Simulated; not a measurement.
## In: an electron-density study

Space group R-3m. The cell comes from a database of computed structures, not from a measurement.

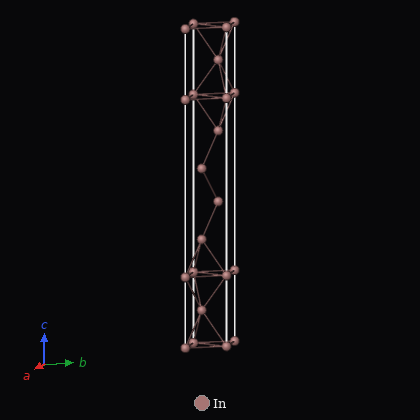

The conventional cell.

Input

```
crystal:
  lattice:
    - [-1.6696368166, 2.8918957965, 0.0]
    - [-3.3392736332, 0.0, 0.0]
    - [-1.6696368166, 0.9639652655, 8.20746325]
  atoms:
    - { symbol: In, position: [0.0, 0.0, 0.0] }
    - { symbol: In, position: [0.22198776, 0.22198776, 0.33403672] }
    - { symbol: In, position: [0.77801224, 0.77801224, 0.66596328] }
basis:
  ecutwfc: 420
  fft_grid_basis: typed
kpoints:
  mp_grid: { grid: [12, 12, 12] }
hamiltonian:
  xc: pbe
  pseudopotentials: { kind: paw }
scf:
  occupations: { method: gaussian, width: 0.05 }
output:
  forces: true
  stress: true
  eigenvalues: true
  bader: true
  write_density: true
  volumetric_format: npy
  elf: true
```

Launched as:

```sh
dft run input.yaml --threads 1 --pin off --max-ram 2560MiB --backend cpu --events-out ev --progress --plain --runs-dir out
```

The picture shows the conventional cell (a = 3.34 Å, b = 3.34 Å, c = 24.62 Å, α = 90.00°, β = 90.00°, γ = 120.00°).

Level of theory: DFT PBE, scalar-relativistic, plane waves, PAW.

Core electrons are frozen (PAW), so the maps are meaningful between the atoms, not at the nuclei.

## 1. Bonding charge

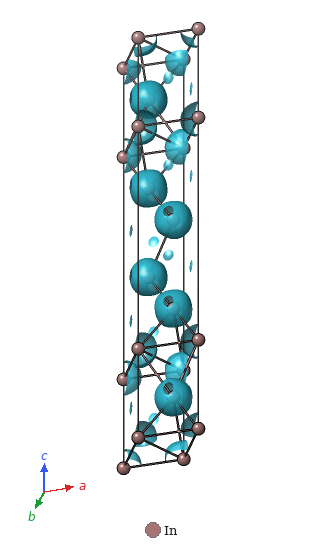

Density of the crystal less the sum of free-atom densities: cyan surfaces at −0.015, none at +0.015 e/Å³, in the conventional cell seen at an oblique angle (the regions close to the nuclei are left out). Cores are masked to 0.9 Å (In).

Where does charge go when the atoms form this crystal?

Answer. In–In (3.34 Å): Δρ is +0.012 e/Å³ at the midpoint.
Over the whole cell, outside the masked cores, the largest gain, 0.014 e/Å³, lies 2.0 Å from an indium nucleus, and the largest loss lies at the edge of the masked core of In.
The rearranged charge, half the integral of |Δρ|, is about 0.13 e an atom.

## 2. States by energy

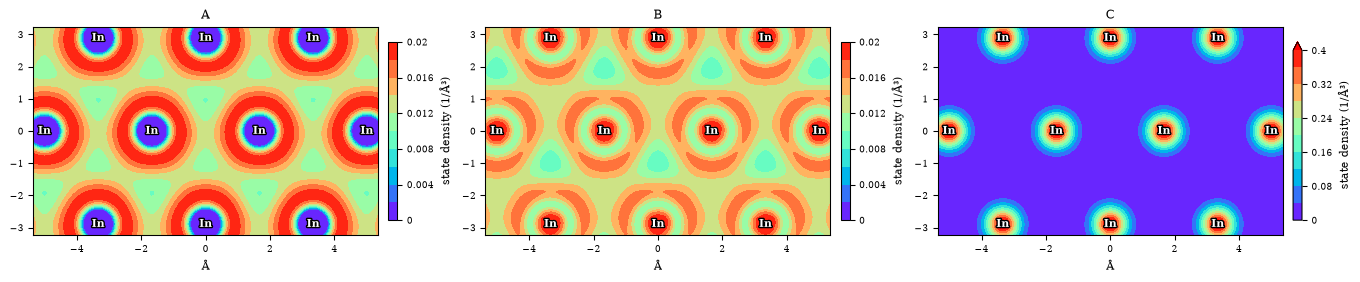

In: densities of the states in three energy windows, on the (001) plane of the conventional cell.

The windows, about the Fermi level, are −14.9 to −14.3 eV, −9.5 to −6.3 eV and 0.0 to +1.2 eV. Which panel shows which?

Answer. Panel A: −9.5 to −6.3 eV, the lower third of the occupied valence band, mainly In 5s (50 %) and In 5p (50 %).
Panel B: 0.0 to +1.2 eV, the empty states just over the Fermi level, mainly In 5p (70 %) and In 5s (30 %).
Panel C: −14.9 to −14.3 eV, a separate group of bands (semicore or deep states), mainly In 4d (over 95 %).
The characters are Löwdin shares on a minimal set of atomic orbitals. At the bottom of an sp band the diffuse p orbitals of such a set take a share of s-like charge between the atoms, so the p share there is overstated.

## 3. Moving an atom

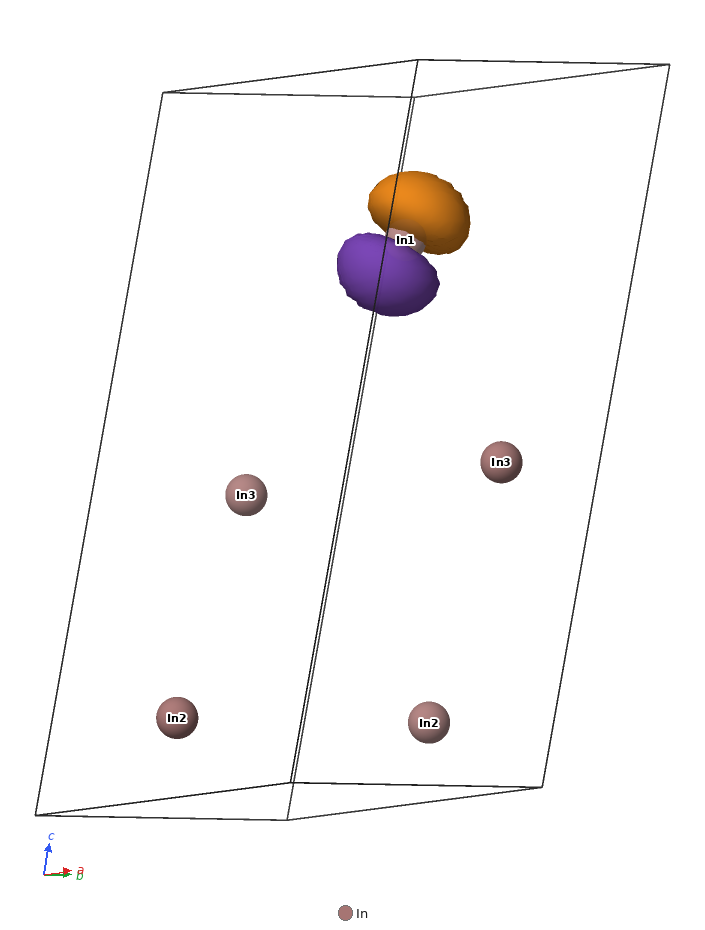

In: one atom of the 3-atom cell (and its periodic copies) was moved a little. Density after less density before, orange at +0.5 and purple at −0.5 e/Å³, seen at an oblique angle; cell a = 3.34 Å, b = 3.34 Å, c = 8.43 Å, α = 78.58°, β = 78.58°, γ = 60.00°. The lobes lie largely inside the PAW sphere, where the density is a smoothed one.

Which atom moved, and which way?

Answer. In1 moved towards the orange lobe, up and to the right in the picture. In the run the shift was 0.10 Å along [0 1 1] in the axes of the cell drawn.

What restoring force does the calculation give for this move?

Answer. The force on it changes by 0.15 eV/Å along the move, against it: a stiffness of about 1.5 eV/Å² for this sublattice shift.

## 4. Change of volume

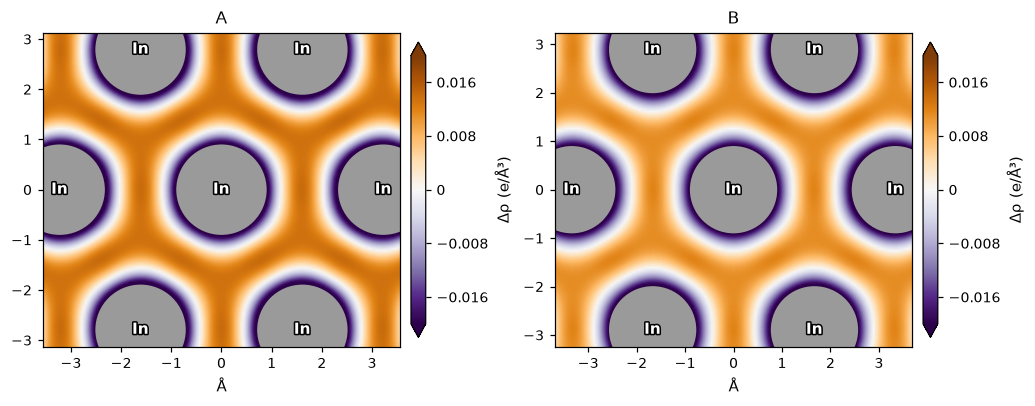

In: deformation density on the (001) plane of the conventional cell at two volumes, with the same fractional coordinates and one colour scale. Grey discs cover the cores. Panel A has 90 % of the volume of panel B.

What changes between the database cell and the scaled one?

Answer. From B to A, In–In goes from 3.34 to 3.22 Å, and Δρ at its midpoint from +0.012 to +0.014 e/Å³. The pressure is 1.6 GPa in B and 7.5 GPa in A. The rearranged charge is 0.13 e an atom in B and 0.13 e in A.

## 5. Putting it together

The two pressures give a mean stiffness −ΔP/Δln V of about 55 GPa over this range, with the atoms held at their fractional positions.

Run times: 59 s (base cell), 36 s (state densities), 4.1 min (moved atom) and 52 s (scaled cell), on 1 thread of Arm Neoverse N1, on a shared host.
